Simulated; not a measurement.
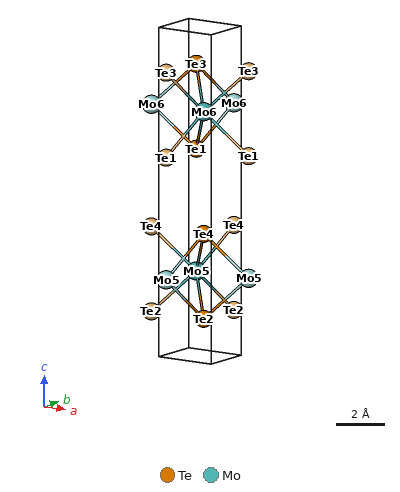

The input geometry of run 1 (ball-and-stick view of the cell of the calculation, seen slightly off an axis; neighbours outside the cell are drawn fainter; atoms are numbered from 1 in the order of the input). Near neighbours in the crystal (not all of them lie inside the picture): Te has 3 Mo at 2.72 Å; Mo has 6 Te at 2.72 Å.

## What a change does: single-point calculation on MoTe₂

System: MoTe₂ (6 atoms in the cell).
Method of run 1: DFT PBE+D3(BJ), scalar-relativistic, plane waves, PAW, no spin polarisation.

The structure derives from an entry of the Crystallography Open Database. Text and figures count atoms from 1; the logs count them from 0 in places.

## The input, run 1
```yaml
crystal:
  lattice:
    - [3.5182, 0.0, 0.0]
    - [-1.7591, 3.0468505756, 0.0]
    - [0.0, 0.0, 13.9736]
  atoms:
    - { symbol: Te, position: [0.3333333333, 0.6666666667, 0.621] }
    - { symbol: Te, position: [0.6666666667, 0.3333333333, 0.121] }
    - { symbol: Te, position: [0.3333333333, 0.6666666667, 0.879] }
    - { symbol: Te, position: [0.6666666667, 0.3333333333, 0.379] }
    - { symbol: Mo, position: [0.3333333333, 0.6666666667, 0.25] }
    - { symbol: Mo, position: [0.6666666667, 0.3333333333, 0.75] }
basis:
  ecutwfc: 420
kpoints:
  mp_grid: { grid: [12, 12, 2] }
hamiltonian:
  xc: pbe
  dispersion: d3bj
scf:
  occupations: { method: gaussian, width: 0.02 }
output:
  forces: true
  stress: true
  eigenvalues: true
  populations: true
```

Launched with:
```bash
dft run input.yaml --threads 2 --pin off --max-ram 5120MiB --backend cpu --events-out ev --progress --plain --runs-dir out
```

Hardware: 2 threads of Arm Neoverse V1, 24 GiB of memory available, shared host.

## Output, shortened to warnings, some set-up lines, iterations and results (run 1)
```
Basis set: ecut = 420 eV, 2909 PW (Γ), exchange–correlation on 48×48×192 points (8 copies of the dense FFT grid, shifted against one another)
Symmetry: 24 space group operations
k-points: 38 of 288
Initial density: superposition of atomic densities (neutral atoms: chi_scale 0, normalization atom), corrected by the library's trained network
[...]
SCF iter   1: F=—  HF=-37836.602430 eV  |F-HF|=—  |Δ(HF+E_count)|=         —  Δρ=4.19e-3  dr2=8.78e-3  ethr=1.77e-3  ⟨swp⟩=7.9  Hψ=8352  notcnv=0  defer=3
SCF iter   2: F=—  HF=-37836.610651 eV  |F-HF|=—  |Δ(HF+E_count)|=   8.22e-3  Δρ=2.48e-3  dr2=3.04e-3  ethr=9.54e-6  ⟨swp⟩=2.0  Hψ=3431  notcnv=0  defer=104
SCF iter   3: F=—  HF=-37836.614767 eV  |F-HF|=—  |Δ(HF+E_count)|=   4.12e-3  Δρ=1.01e-3  dr2=2.77e-3  ethr=3.31e-6  ⟨swp⟩=2.0  Hψ=2892  notcnv=0  defer=104
SCF iter   4: F=—  HF=-37836.614921 eV  |F-HF|=—  |Δ(HF+E_count)|=   1.54e-4  Δρ=1.25e-4  dr2=1.93e-5  ethr=3.01e-6  ⟨swp⟩=2.0  Hψ=2395  notcnv=0  defer=104
SCF iter   5: F=—  HF=-37836.615002 eV  |F-HF|=—  |Δ(HF+E_count)|=   8.11e-5  Δρ=5.23e-5  dr2=4.51e-6  ethr=2.10e-8  ⟨swp⟩=2.4  Hψ=3267  notcnv=0  defer=104
SCF iter   6: F=—  HF=-37836.615012 eV  |F-HF|=—  |Δ(HF+E_count)|=   9.86e-6  Δρ=1.30e-5  dr2=3.17e-7  ethr=4.91e-9  ⟨swp⟩=2.0  Hψ=2702  notcnv=0  defer=104
SCF iter   7: F=-37836.615012 eV  HF=-37836.615012 eV  |F-HF|=1.69e-8  |Δ(HF+E_count)|=   3.70e-7  Δρ=4.23e-6  dr2=3.45e-8  ethr=1.09e-10  ⟨swp⟩=10.7  Hψ=8671  notcnv=0
SCF 1 converged in 7 iterations: F = -37836.615012 eV  dr2 = 3.45e-8
SCF converged after 7 iterations
Free energy (F): -37836.615012 eV
Harris-Foulkes:  -37836.615012 eV  (|F-HF|=1.69e-8)
Internal energy: -37836.615012 eV  (E = F + TS)
E sigma→0 (E₀):  -37836.615012 eV
Fermi energy:    12.857328 eV
--- Per-component energies (eV) ---
  E_band       = -1144.059901
  E_kinetic    = 1609.780762
  E_local      = -7394.324335  (includes V_loc(G=0)·N_el)
  E_nonlocal   = -952.599069
  E_hartree    = 4140.464467
  E_xc         = -866.129615
  E_vxc        = -877.432870  (∫ρ·V_xc dr)
  E_paw        = -25053.964572  (= ΣΔE_a)
  E_vpaw       = -1810.418052  (= ΣTr[D̂ρ^β])
  E_aug_tail   = -0.000600  (compensation charges beyond the density's cutoff)
  E_ewald      = -9316.621616
  E_disp       = -3.220435  (pairwise vdW)
  E_smearing   = -0.000000  (= −TS)
  E_closure    = 0.000000  (closes the sum)
  Σ components = -37836.615012   (vs F -37836.615012, Δ=0.00e0)
--- Forces (eV/Å), atoms counted from 1 ---
  atom   1  Te     0.00000000     0.00000000    -0.16637822
  atom   2  Te    -0.00000000    -0.00000000    -0.16637822
  atom   3  Te    -0.00000000     0.00000000     0.16637822
  atom   4  Te    -0.00000000    -0.00000000     0.16637822
  atom   5  Mo     0.00000000     0.00000000     0.00000000
  atom   6  Mo     0.00000000    -0.00000000     0.00000000
  max |Σ_I F_I| component: 9.25e-18 eV/Å
--- Stress (GPa, compression-positive) ---
       -0.754269       0.000000       0.000000
       -0.000000      -0.754269       0.000000
        0.000000       0.000000      -0.077484
  P = ⅓ Tr σ = -0.5287 GPa (-5.287 kbar)
--- Löwdin populations: 6 sites ---
  site symbol       q [e]
     0     Te     15.8708
     1     Te     15.8708
     2     Te     15.8708
     3     Te     15.8708
     4     Mo     14.0619
     5     Mo     14.0619
  spilling = 0.004270 (of n_electrons = 92.000000)
```

The input of run 2 differs as follows (lines with − go, lines with + come):
```diff
-  mp_grid: { grid: [12, 12, 2] }
+  mp_grid: { grid: [12, 11, 3] }
+  max_iter: 50
-  populations: true
```

How does run 2 compare with run 1?

The free energy of run 2 is 0.08 meV per atom lower, which comes mainly from the change of mesh; a solver setting shouldn't move a converged energy. The number of SCF iterations is the same. The irreducible k-points go from 38 to 134. On the same kind of shared host run 2 took about 2.8 times as long.

## Output, shortened to warnings, some set-up lines, iterations and results (run 2)
```
Warning: crystal.symmetry: narrowed to the stabiliser of the k-point mesh — unitary ops 24 → 4; excluded 20 operations that carry a point of the 12×11×3 mesh (shift [0, 0, 0]) off the mesh (the run samples exactly the mesh kpoints.mp_grid names, as under crystal.symmetry.detect: false, and its converged state has the mesh's symmetry, not the crystal's; ε∞, the Born charges and the force constants …
Basis set: ecut = 420 eV, 2909 PW (Γ), exchange–correlation on 48×48×192 points (8 copies of the dense FFT grid, shifted against one another)
Symmetry: 4 space group operations
k-points: 134 of 396
Initial density: superposition of atomic densities (neutral atoms: chi_scale 0, normalization atom), corrected by the library's trained network
[...]
SCF iter   1: F=—  HF=-37836.602906 eV  |F-HF|=—  |Δ(HF+E_count)|=         —  Δρ=4.19e-3  dr2=8.77e-3  ethr=1.77e-3  ⟨swp⟩=7.6  Hψ=29232  notcnv=0  defer=8
SCF iter   2: F=—  HF=-37836.611118 eV  |F-HF|=—  |Δ(HF+E_count)|=   8.21e-3  Δρ=2.47e-3  dr2=3.04e-3  ethr=9.53e-6  ⟨swp⟩=2.0  Hψ=12090  notcnv=0  defer=375
SCF iter   3: F=—  HF=-37836.615234 eV  |F-HF|=—  |Δ(HF+E_count)|=   4.12e-3  Δρ=1.01e-3  dr2=2.78e-3  ethr=3.31e-6  ⟨swp⟩=2.0  Hψ=10176  notcnv=0  defer=241
SCF iter   4: F=—  HF=-37836.615390 eV  |F-HF|=—  |Δ(HF+E_count)|=   1.56e-4  Δρ=1.25e-4  dr2=1.94e-5  ethr=3.02e-6  ⟨swp⟩=2.0  Hψ=8474  notcnv=0  defer=241
SCF iter   5: F=—  HF=-37836.615473 eV  |F-HF|=—  |Δ(HF+E_count)|=   8.30e-5  Δρ=5.28e-5  dr2=4.60e-6  ethr=2.11e-8  ⟨swp⟩=2.3  Hψ=11238  notcnv=0  defer=241
SCF iter   6: F=—  HF=-37836.615483 eV  |F-HF|=—  |Δ(HF+E_count)|=   1.01e-5  Δρ=1.31e-5  dr2=3.25e-7  ethr=5.00e-9  ⟨swp⟩=2.0  Hψ=9533  notcnv=0  defer=241
SCF iter   7: F=-37836.615483 eV  HF=-37836.615483 eV  |F-HF|=1.69e-8  |Δ(HF+E_count)|=   3.74e-7  Δρ=4.28e-6  dr2=3.54e-8  ethr=1.09e-10  ⟨swp⟩=10.4  Hψ=28974  notcnv=0
SCF 1 converged in 7 iterations: F = -37836.615483 eV  dr2 = 3.54e-8
SCF converged after 7 iterations
Free energy (F): -37836.615483 eV
Harris-Foulkes:  -37836.615483 eV  (|F-HF|=1.69e-8)
Internal energy: -37836.615483 eV  (E = F + TS)
E sigma→0 (E₀):  -37836.615483 eV
Fermi energy:    12.847369 eV
--- Per-component energies (eV) ---
  E_band       = -1144.070131
  E_kinetic    = 1609.776815
  E_local      = -7394.311736  (includes V_loc(G=0)·N_el)
  E_nonlocal   = -952.599399
  E_hartree    = 4140.454156
  E_xc         = -866.128587
  E_vxc        = -877.431540  (∫ρ·V_xc dr)
  E_paw        = -25053.964081  (= ΣΔE_a)
  E_vpaw       = -1810.417261  (= ΣTr[D̂ρ^β])
  E_aug_tail   = -0.000600  (compensation charges beyond the density's cutoff)
  E_ewald      = -9316.621616
  E_disp       = -3.220435  (pairwise vdW)
  E_smearing   = -0.000000  (= −TS)
  E_closure    = 0.000000  (closes the sum)
  Σ components = -37836.615483   (vs F -37836.615483, Δ=0.00e0)
--- Forces (eV/Å), atoms counted from 1 ---
  atom   1  Te    -0.00000278    -0.00000120    -0.16684305
  atom   2  Te     0.00000278     0.00000120    -0.16684305
  atom   3  Te    -0.00000278    -0.00000120     0.16684305
  atom   4  Te     0.00000278     0.00000120     0.16684305
  atom   5  Mo    -0.00000915    -0.00000553     0.00000000
  atom   6  Mo     0.00000915     0.00000553     0.00000000
  max |Σ_I F_I| component: 1.69e-21 eV/Å
--- Stress (GPa, compression-positive) ---
       -0.754464       0.000150       0.000000
        0.000150      -0.754810       0.000000
        0.000000       0.000000      -0.084818
  P = ⅓ Tr σ = -0.5314 GPa (-5.314 kbar)
```

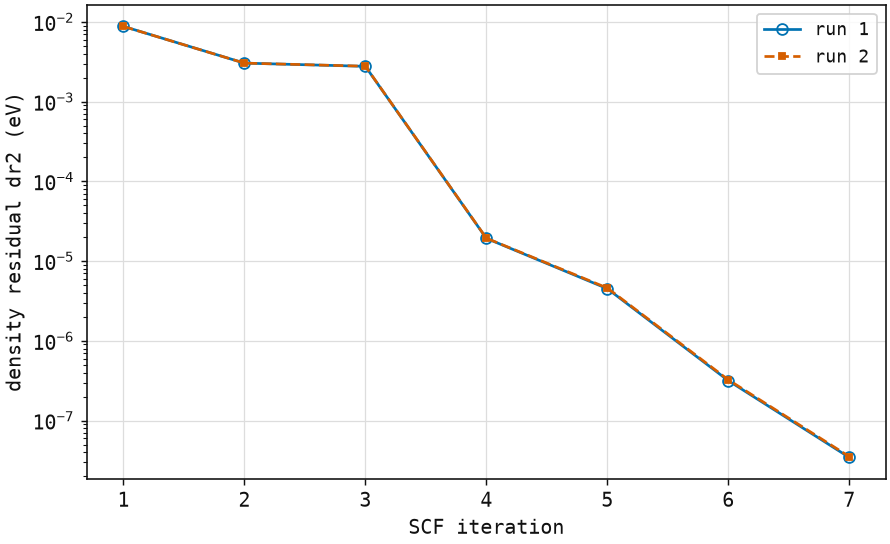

Convergence of the two runs: density residual dr2 against the SCF iteration. Run 1 takes 7 iterations in all, and run 2 takes 7.

## The two runs side by side

| quantity | run 1 | run 2 |
| --- | --- | --- |
| outcome | converged | converged |
| free energy per atom (eV) | −6306.1025 | −6306.1026 |
| gap on the mesh (eV) | 0.76 | 0.74 |
| pressure (GPa) | −0.53 | −0.53 |
| largest force (eV/Å) | 0.166 | 0.167 |
| SCF iterations | 7 | 7 |
| irreducible k-points | 38 | 134 |
| plane waves at Γ | 2909 | 2909 |
| wall time (shared host) | 9.8 s | 27 s |

For run 2: This input holds a deliberate fault: a mesh that breaks the symmetry (`kpoints.mp_grid.grid`). It hardly changed the energy here: the run converged to that of the sound run within 1 meV per atom. Warnings: the k-point mesh lowers the symmetry that the run can use.
